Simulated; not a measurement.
Given this structure:

```
CELL_PARAMETERS angstrom
9.43481 0.00000 0.00000
0.00000 3.41071 0.00000
-3.86311 0.00000 6.85453
ATOMIC_POSITIONS crystal
Nb 0.84319 0.50000 0.30418
Nb 0.15681 0.50000 0.69582
As 0.64148 0.00000 0.02851
As 0.35852 0.00000 0.97149
As 0.09486 0.00000 0.39321
As 0.90514 0.00000 0.60679
Nb 0.34319 0.00000 0.30418
Nb 0.65681 0.00000 0.69582
As 0.14148 0.50000 0.02851
As 0.85852 0.50000 0.97149
As 0.59486 0.50000 0.39321
As 0.40514 0.50000 0.60679
```

> Give a crystallographic description of this input.

The solid is NbAs$_{2}$. It belongs to space group C2/m (No. 12) and has a base-centred monoclinic lattice. Cell content 4 Nb, 8 As; Z = 4. Nb is coordinated by eight As at 2.68 to 2.76 Å. As takes two kinds of site: 4i with three Nb and one As (2.68 to 2.69 Å to Nb, 2.48 Å to As); 4i with five Nb at 2.72 to 2.76 Å. Some metal-metal contacts may not be counted. The bonds build a three-dimensional framework.

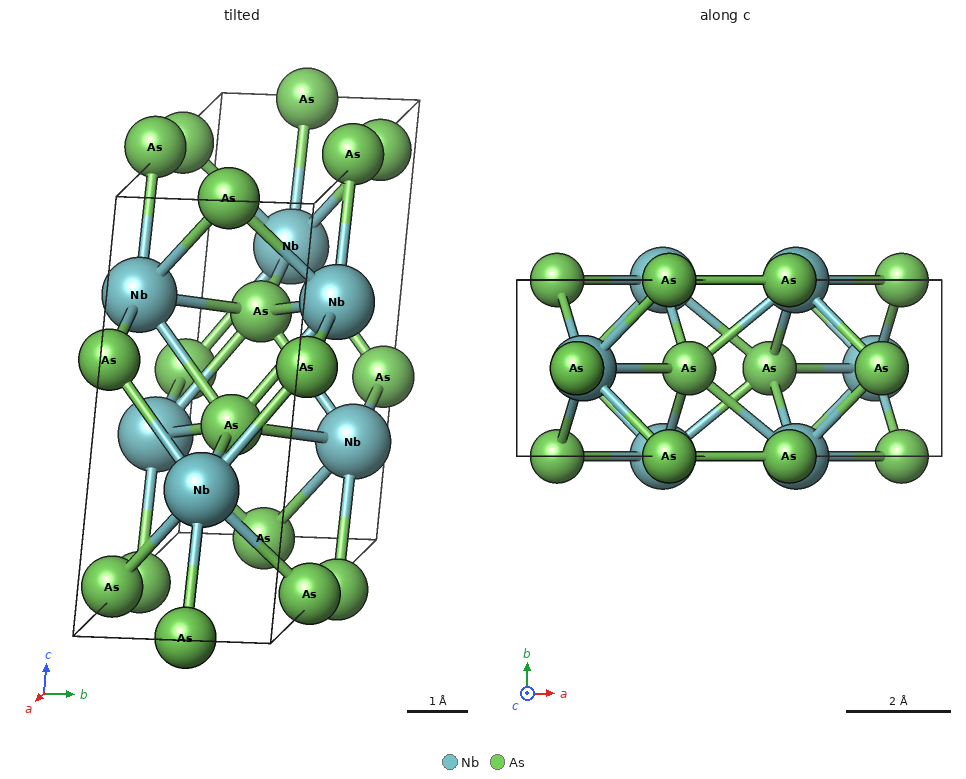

View slightly off an axis and along the c axis, drawn as a ball-and-stick model. The wireframe shows the conventional unit cell. Colours: niobium teal, arsenic green.

Provenance: a structure as deposited in the Crystallography Open Database. Relaxation method: DFT PBE, scalar-relativistic, plane waves, PAW.

A run of the PBE cell relaxation behind this (6 atoms in its input) took 90 s (wall time) on 2 threads of Intel Xeon 6975P-C (Granite Rapids), with a peak memory of 1.2 GiB. Launch command: `dft run input.yaml --threads 2 --pin off --max-ram 5120MiB --backend cpu --events-out ev --progress --plain --runs-dir out`. The host was shared, and the program was a development build.
